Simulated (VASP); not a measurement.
# Sn: 7 runs along one coordinate

System: Sn (2 atoms in the cell).
Method: Kohn-Sham DFT of a periodic cell, PBE, VASP PAW PBE potentials, recommended, no spin polarisation (VASP 6.6.1).

The 7 runs differ only in the geometry, by an even scaling of the cell at fixed fractional positions. The structure derives from a Materials Project entry.

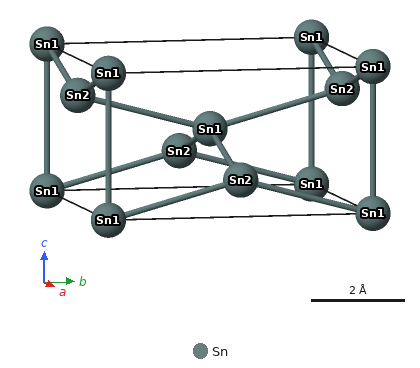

Figure 1. The structure of run 4 (ball-and-stick view of the cell 2 times as large as that of the calculation, set on its symmetry axes, seen slightly off an axis; atoms are numbered from 1 in the order of the input).

**INCAR of run 4**
```
ALGO     = Normal         # electronic algorithm
EDIFF    = 1E-7           # SCF threshold, eV
ENCUT    = 520            # plane-wave cutoff, eV
GGA      = PE             # functional
ISIF     = 2              # what is computed and relaxed
ISMEAR   = -1             # smearing method
LASPH    = T              # aspherical terms in the spheres
LCHARG   = F              # write CHGCAR
LREAL    = F              # projectors in reciprocal space
LWAVE    = F              # write WAVECAR
NBANDS   = 21             # bands
NELM     = 80             # most SCF steps
PREC     = Accurate       # precision mode
SIGMA    = 0.05           # smearing width, eV
```

**KPOINTS of run 4**
```
k-points
0
Gamma
  9 9 9
```

**POSCAR of run 4**
```
Sn
1.0
   -2.9401404553      2.9401404553      1.5993019889
    2.9401404553     -2.9401404553      1.5993019889
    2.9401404553      2.9401404553     -1.5993019889
Sn
2
Direct
    0.0000000000      0.0000000000      0.0000000000
    0.7500000000      0.2500000000      0.5000000000
```

Command:
```bash
cat potpaw_PBE.64/Sn_d/POTCAR > POTCAR
mpirun -np 1 vasp_std > vasp.out
```

Run 5 has the same physical settings and fractional positions; its lattice vectors (Å) are:
```
  -2.959612    2.959612    1.609894
   2.959612   -2.959612    1.609894
   2.959612    2.959612   -1.609894
```

**Results, with one run withheld**

```tsv
run	volume per atom (Å³)	free energy per atom, from the lowest run given (meV)	pressure (GPa)
1	25.991	36.30	5.21
2	26.544	20.61	3.77
3	27.097	9.61	2.49
4	27.650	2.79	1.35
5	28.203	?	?
6	28.756	0.00	−0.61
7	29.309	3.31	−1.44
```

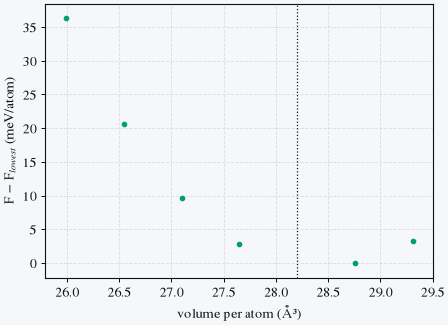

Figure 2. Free energy per atom of the runs given; the dotted line marks run 5.

What should run 5 give?

A cubic polynomial in V^(−2/3) (the Birch–Murnaghan form), fitted to the 6 runs given, misses them by at most 0.01 meV per atom. With x = V^(−2/3) − 0.10972 Å⁻², it reads F = 4.0887 + 3948.1 x + 8.4521e+05 x² + 2.3567e+06 x³ (meV per atom). At run 5 it gives −0.29 meV per atom, and the run itself gives −0.28. The slope of the fit gives a pressure −dF/dV of 0.39 GPa there, and the run prints 0.32 GPa. The two needn't agree exactly: the fit is approximate, and the printed stress carries an error of its own. The fit has its minimum at 28.427 Å³ per atom, where V d²F/dV² gives 47.8 GPa. Cell shape and fractional positions are held, so this is the stiffness under even scaling; the relaxed bulk modulus wasn't computed.

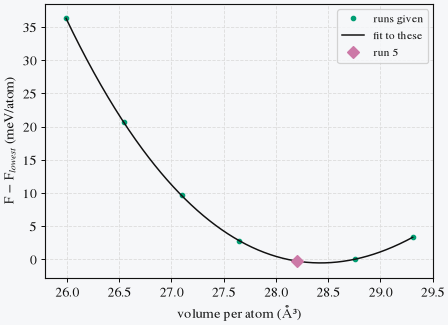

Figure 3. The fit and the withheld run.

**OSZICAR and lines of OUTCAR (run 5)**
```
N       E                     dE             d eps       ncg     rms          rms(c)
DAV:   1     0.223764733990E+03    0.22376E+03   -0.14339E+04  3193   0.204E+03
DAV:   2     0.154394374013E+02   -0.20833E+03   -0.20437E+03  3185   0.455E+02
DAV:   3    -0.688877428930E+01   -0.22328E+02   -0.22177E+02  3643   0.135E+02
DAV:   4    -0.759527329536E+01   -0.70650E+00   -0.70614E+00  3610   0.265E+01
DAV:   5    -0.762440764116E+01   -0.29134E-01   -0.29134E-01  4437   0.508E+00    0.222E+00
DAV:   6    -0.761032462474E+01    0.14083E-01   -0.31380E-02  4279   0.243E+00    0.124E+00
DAV:   7    -0.760734934022E+01    0.29753E-02   -0.17891E-02  4260   0.185E+00    0.163E-01
DAV:   8    -0.760734180973E+01    0.75305E-05   -0.19495E-03  3818   0.572E-01    0.383E-02
DAV:   9    -0.760734818753E+01   -0.63778E-05   -0.61440E-05  4281   0.712E-02    0.136E-02
DAV:  10    -0.760734765366E+01    0.53387E-06   -0.77786E-06  4011   0.357E-02    0.146E-03
DAV:  11    -0.760734776935E+01   -0.11569E-06   -0.39503E-07  3641   0.764E-03    0.110E-03
DAV:  12    -0.760734746000E+01    0.30935E-06   -0.38888E-08  2085   0.213E-03    0.308E-04
DAV:  13    -0.760734749197E+01   -0.31972E-07   -0.70560E-09  1855   0.103E-03
   1 F= -.76073475E+01 E0= -.76036662E+01  d E =-.736250E-02
[... from OUTCAR:]
  free energy    TOTEN  =        -7.60734749 eV
  energy without entropy =       -7.59998499  energy(sigma->0) =       -7.60366624
 E-fermi :   7.5167     XC(G=0): -10.1251     alpha+bet :-12.8150
  free  energy   TOTEN  =        -7.6073474920 eV
  energy  without entropy=       -7.5999849897  energy(sigma->0) =       -7.60366624
```

Wall time of the runs with 2 atoms in the input: PBE equation of state (6 runs), 46 to 75 s each; PBE single point, 75 s. They ran on one MPI rank of Intel Xeon Platinum 8488C (Sapphire Rapids). This isn't a like-for-like benchmark. The hosts were shared with other jobs.
